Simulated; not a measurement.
```cif
data_structure
_symmetry_space_group_name_H-M 'P 1'
_symmetry_Int_Tables_number 1
_cell_length_a 4.6992
_cell_length_b 4.6992
_cell_length_c 6.4847
_cell_angle_alpha 90.000
_cell_angle_beta 90.000
_cell_angle_gamma 120.000
_cell_volume 124.01
loop_
_atom_site_label
_atom_site_type_symbol
_atom_site_fract_x
_atom_site_fract_y
_atom_site_fract_z
_atom_site_occupancy
Sc1 Sc 0.00000 0.00000 0.00000 1
Sc2 Sc 0.00000 0.00000 0.50000 1
Sc3 Sc 0.33333 0.66667 0.75000 1
Sc4 Sc 0.66667 0.33333 0.25000 1
Al1 Al 0.33333 0.66667 0.25000 1
Al2 Al 0.66667 0.33333 0.75000 1
```

Space group P6₃/mmc; a cell that goes back to a database of computed crystals (as listed there, or changed since), not necessarily the ambient phase.

The calculation used DFT PBEsol, scalar-relativistic, plane waves, PAW.

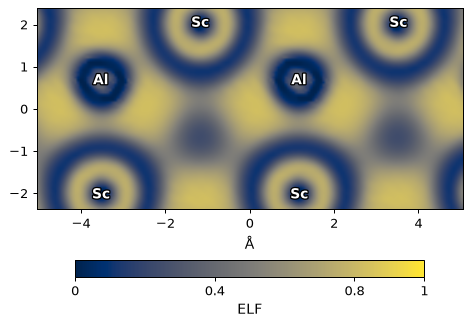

Sc2Al. ELF on the (001) plane of the conventional cell.

Core electrons are frozen (PAW), and the valence fields are smoothed inside the atomic spheres.

What do the fields say about this system?

- The section cuts through Sc and Al sites.
- Sc–Al (2.71 Å): the ELF peaks at about 0.60 in the valence shell of Al, 1.0 Å from its nucleus, and is about 0.30 at the midpoint.
- The features right at Sc lie inside the PAW spheres, where the map follows smoothed inner orbitals and isn't to be read closely.

Run time: the PBEsol single point behind this (6 atoms in its input) took 33 s of wall time on one thread of Arm Neoverse V2, with a peak memory of 0.56 GiB. Command: `dft run input.yaml --threads 1 --pin off --max-ram 2560MiB --backend cpu --events-out ev --progress --plain --runs-dir out`. The host was shared, so the time is rough. The program was a development build.
